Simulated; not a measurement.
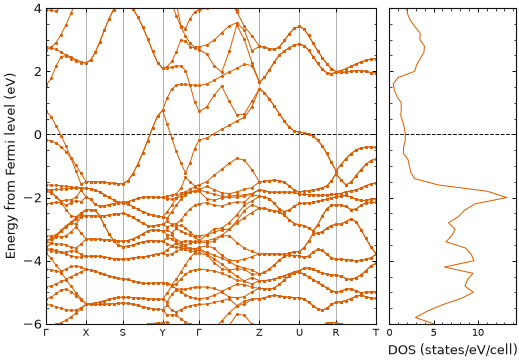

Band structure and density of states. Energies are counted from the Fermi level. The path runs straight from each named point to the next.

Q: Which of these calculations gave it?
A. BPd2, space group Pnnm, 6 atoms in the cell; PBE
B. HfCo2, space group Fd-3m, 6 atoms in the cell; PBE
C. HBr, space group Fm-3m (No. 225), 2 atoms in the cell; r2SCAN

A: A. A metal: 2 bands cross the Fermi level along this path. At T the nearest levels lie 0.41 eV below and 1.94 eV above the Fermi level. A primitive orthorhombic lattice: the path Γ–X–S–Y–Γ–Z–U–R–T runs through the special points of its Brillouin zone.

Level of theory: DFT, PBE, PAW with the program's default frozen-core files, scalar-relativistic, no spin polarisation, 7×6×10 k mesh, 420 eV cutoff, Fermi-Dirac smearing of 0.05 eV.

The cell is at 6 GPa in this functional.

Time and hardware: 3 timed runs behind this (inputs of 2 to 6 atoms) took 3.3 to 37 s of wall time each, on 1 to 2 threads (processor not recorded). The program was a development build.
